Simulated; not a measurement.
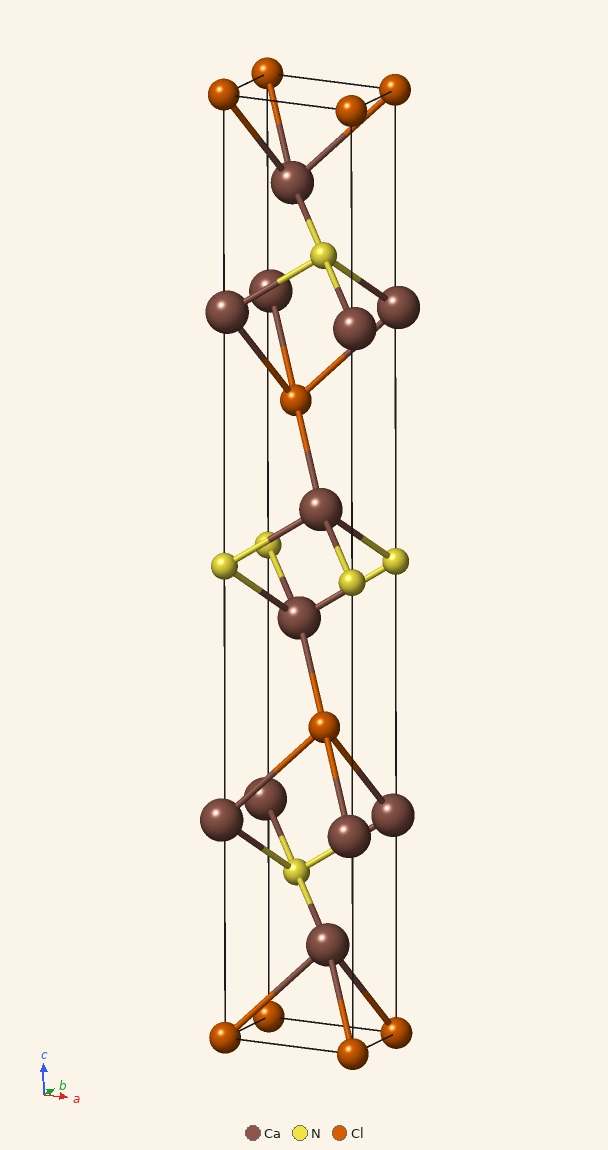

The image is a ball-and-stick drawing of a crystal, viewed slightly off an axis. The edges of the drawn cell (a repeat of the simulation cell) are marked.

Cell dimensions are a = 3.577 Å, b = 3.562 Å, c = 19.365 Å, α = 90.33°, β = 90.28°, γ = 118.97°.

### What composition does the cell have?

Ca$_{2}$NCl. The cell holds 6 Ca, 3 N, 3 Cl, counting shared atoms by their share.

### Describe the connectivity.

The bonds build a three-dimensional framework.

Provenance: a structure listed in the Materials Project. The cell was then strained or its atoms displaced on purpose. It was run through an electronic-structure code as a DFT input.

The PBEsol single point behind this (4 atoms in its input) took 54 s (wall time) on one thread (processor not recorded). The program was a development build.
